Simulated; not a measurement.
# Ta$_{15}$O$_{32}$ (charge −1): single-point calculation (part 3 of 3)

Ta$_{15}$O$_{32}$ (defect cell, 47 atoms in the cell, total charge −1); DFT PBE, scalar-relativistic, plane waves, PAW, spin-polarised; cutoff 420 eV, 2×2×2 k-mesh, Gaussian smearing of 0.05 eV, collinear spins. The structure derives from a Materials Project entry.

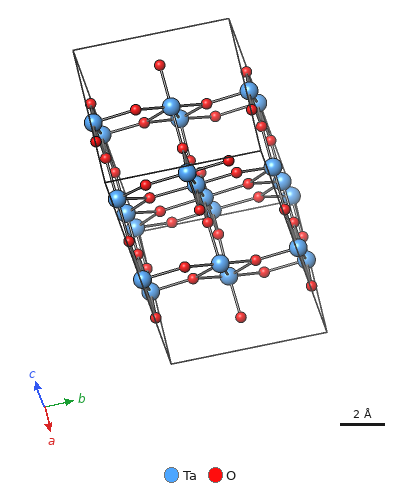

*The input geometry (ball-and-stick view of the cell of the calculation, seen at an oblique angle). An atom can appear more than once, as a periodic image.*

### The program's output, continued
```
--- Löwdin populations: 47 sites ---
  site symbol       q [e]    m [muB]
     0     Ta     11.3274    -0.0000
     1     Ta     11.6090    -0.0000
     2     Ta     11.3596    -0.0000
     3     Ta     11.3272    -0.0000
     4     Ta     11.6043    -0.0000
     5     Ta     11.6015    -0.0000
     6     Ta     11.6071    -0.0000
     7     Ta     11.3803     0.0000
     8     Ta     11.5103    -0.0000
     9     Ta     11.7867    -0.0000
    10     Ta     11.5699    -0.0000
    11     Ta     11.5890    -0.0000
    12     Ta     11.5156    -0.0000
    13     Ta     11.6163    -0.0000
    14     Ta     11.5890    -0.0000
    15      O      6.6285     0.0000
    16      O      6.6947     0.0000
    17      O      6.6744    -0.0000
    18      O      6.6613     0.0000
    19      O      6.6514     0.0000
    20      O      6.6715    -0.0000
    21      O      6.6706     0.0000
    22      O      6.6740     0.0000
    23      O      6.6289     0.0000
    24      O      6.6522     0.0000
    25      O      6.6745    -0.0000
    26      O      6.6598     0.0000
    27      O      6.6946     0.0000
    28      O      6.6739     0.0000
    29      O      6.6705     0.0000
    30      O      6.6715    -0.0000
    31      O      6.6100     0.0000
    32      O      6.5975     0.0000
    33      O      6.6700     0.0000
    34      O      6.7206     0.0000
    35      O      6.7282    -0.0000
    36      O      6.6718     0.0000
    37      O      6.6794     0.0000
    38      O      6.6762     0.0000
    39      O      6.6706     0.0000
    40      O      6.6768     0.0000
    41      O      6.6789     0.0000
    42      O      6.6099     0.0000
    43      O      6.7281    -0.0000
    44      O      6.6713     0.0000
    45      O      6.7210     0.0000
    46      O      6.5968     0.0000
  spilling = 0.004246 (of n_electrons = 388.000000)
--- Bader charges: 47 sites ---
  site symbol  charge [e]  shift [e]    m [muB]
     0     Ta      2.8166     0.0055     0.0000
     1     Ta      2.4525     0.0034     0.0000
     2     Ta      2.8319     0.0055     0.0000
     3     Ta      2.8169     0.0055     0.0000
     4     Ta      2.4661     0.0035     0.0000
     5     Ta      2.4769     0.0035     0.0000
     6     Ta      2.4618     0.0035     0.0000
     7     Ta      2.8148     0.0059     0.0000
     8     Ta      2.5944     0.0044     0.0000
     9     Ta      2.2183     0.0029     0.0000
    10     Ta      2.4980     0.0034     0.0000
    11     Ta      2.4591     0.0032     0.0000
    12     Ta      2.5856     0.0043     0.0000
    13     Ta      2.4158     0.0025     0.0000
    14     Ta      2.4589     0.0031     0.0000
    15      O     -1.1416     0.0030     0.0000
    16      O     -1.2518     0.0013     0.0000
    17      O     -1.2558     0.0017     0.0000
    18      O     -1.2396     0.0020     0.0000
    19      O     -1.2314     0.0018     0.0000
    20      O     -1.2530     0.0016     0.0000
    21      O     -1.2527     0.0017     0.0000
    22      O     -1.2560     0.0016     0.0000
    23      O     -1.1419     0.0030     0.0000
    24      O     -1.2322     0.0018     0.0000
    25      O     -1.2560     0.0017     0.0000
    26      O     -1.2385     0.0020     0.0000
    27      O     -1.2516     0.0013     0.0000
    28      O     -1.2558     0.0016     0.0000
    29      O     -1.2527     0.0017     0.0000
    30      O     -1.2531     0.0016     0.0000
    31      O     -1.1328     0.0034     0.0000
    32      O     -1.1299     0.0034     0.0000
    33      O     -1.2518     0.0018     0.0000
    34      O     -1.2554     0.0008     0.0000
    35      O     -1.2613     0.0009     0.0000
    36      O     -1.2531     0.0017     0.0000
    37      O     -1.2613     0.0016     0.0000
    38      O     -1.2565     0.0017     0.0000
    39      O     -1.2523     0.0018     0.0000
    40      O     -1.2566     0.0017     0.0000
    41      O     -1.2610     0.0016     0.0000
    42      O     -1.1324     0.0034     0.0000
    43      O     -1.2614     0.0009     0.0000
    44      O     -1.2531     0.0017     0.0000
    45      O     -1.2554     0.0008     0.0000
    46      O     -1.1294     0.0034     0.0000
  estimated error of the sums over rays = 3.7e-4 e
```

### Results in brief

- outcome: converged
- electrons treated: 388
- free energy: −167173.4948 eV
- Fermi energy: 12.654 eV
- gap on the k-point mesh: none (metallic)
- net moment of the cell: 0.00 μB
- integrated absolute moment: 0.00 μB
- largest force (length of the vector): 0.247 eV/Å
- hardware: 4 threads of Intel Xeon @ 2.50GHz (Skylake/Cascade Lake), 32 GiB of memory available, shared host
- wall time: 4.7 min (CPU time 19 min)
- peak memory: 3.6 GiB

### Remarks

Warnings of the run: some starting moments were not kept. The cell is charged and computed with a neutralising background, so its energy and pressure depend on the cell and aren't those of a real crystal. Spin–orbit coupling is left out, which matters for Ta.
